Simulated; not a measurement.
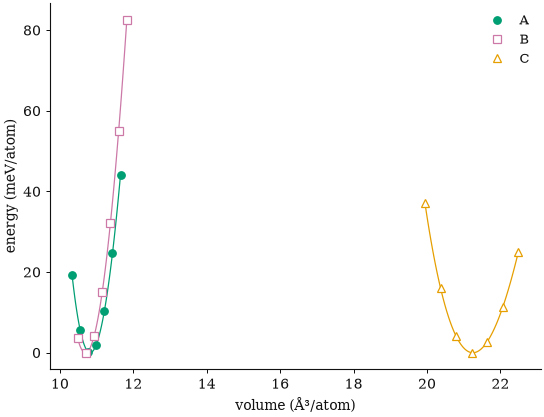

The plot gives the computed energy against volume, with one curve for each compound, for HfO₂, Sn₂Ir and ZrO₂ (all in space group Fm-3m (No. 225)). The labels are replaced by letters.

Computed with an electronic-structure code: all-electron LAPW DFT, no spin polarisation; energies at scaled volumes of the given cell, shape and fractions fixed, counted from the fit's minimum, third-order Birch-Murnaghan fit. Level: PBEsol.

occupations Fermi–Dirac; smearing width 0.05 eV; potentials all electron LAPW, scalar relativistic.

> Which letter stands for which compound?

A: ZrO2; B: HfO2; C: Sn2Ir.

Time and hardware: 3 timed runs behind this (PBEsol equation of state) needed 52 to 77 s of wall time each, on 2 threads of various Arm Neoverse and Intel Xeon processors. Shared hosts; development build.
